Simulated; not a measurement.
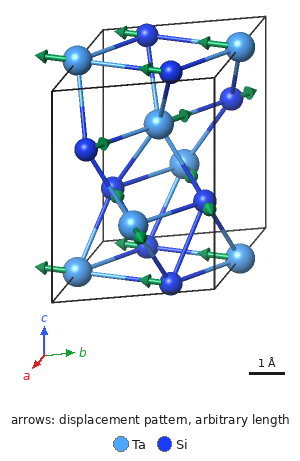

The lowest optical mode of solid TaSi2, space group P6₄22 (No. 181), at the zone centre. Displacements are drawn as green arrows; their common scale and sign are arbitrary. A ball-and-stick model of the cell of the calculation, seen from a free direction.

Computed with an electronic-structure code, DFT PBEsol, scalar-relativistic, plane waves, PAW.

Input
```yaml
crystal:
  lattice:
    - [4.7583353198, 0.0, 0.0]
    - [-2.3791676599, 4.1208392667, 0.0]
    - [0.0, 0.0, 6.5651288654]
  atoms:
    - { symbol: Ta, position: [0.5, 0.0, 0.0] }
    - { symbol: Ta, position: [0.5, 0.5, 0.6666666667] }
    - { symbol: Ta, position: [0.0, 0.5, 0.3333333333] }
    - { symbol: Si, position: [0.1597348068, 0.3194696136, 0.0] }
    - { symbol: Si, position: [0.8402651932, 0.1597348068, 0.6666666667] }
    - { symbol: Si, position: [0.6805303864, 0.8402651932, 0.3333333333] }
    - { symbol: Si, position: [0.8402651932, 0.6805303864, 0.0] }
    - { symbol: Si, position: [0.1597348068, 0.8402651932, 0.6666666667] }
    - { symbol: Si, position: [0.3194696136, 0.1597348068, 0.3333333333] }
basis:
  ecutwfc: 420
kpoints:
  mp_grid: { grid: [12, 12, 6] }
hamiltonian:
  xc: pbesol
scf:
  occupations: { method: fermi_dirac, width: 0.15 }
output:
  eigenvalues: true
phonons:
  method: dfpt
  eigenvectors: true
```

Run as
```bash
dft run input.yaml --threads 4 --pin off --max-ram 12288MiB --backend cpu --events-out ev --progress --plain --runs-dir out
```

The frequencies depend somewhat on the k-mesh and the smearing.

**Is this crystal at a minimum with respect to the drawn distortion?**

Yes: this softest mode has a real frequency, and so have all others here. That speaks for this wave vector alone: the rest of the zone isn't judged here. This is the B₂ mode at 106 cm⁻¹, the lowest optical level, silent by symmetry (neither infrared- nor Raman-active). Atoms of one kind move against one another, with no net shift of any sublattice; it mainly bends the Si–Ta, Si–Si bonds; the kinetic energy is shared as Ta 85 %, Si 15 %.

Cost: the PBEsol phonon run behind this took 8.9 min (wall time) on 4 threads of AMD EPYC 7571, with a peak memory of 4.1 GiB. The host was shared, so the time is rough. The program was a development build.
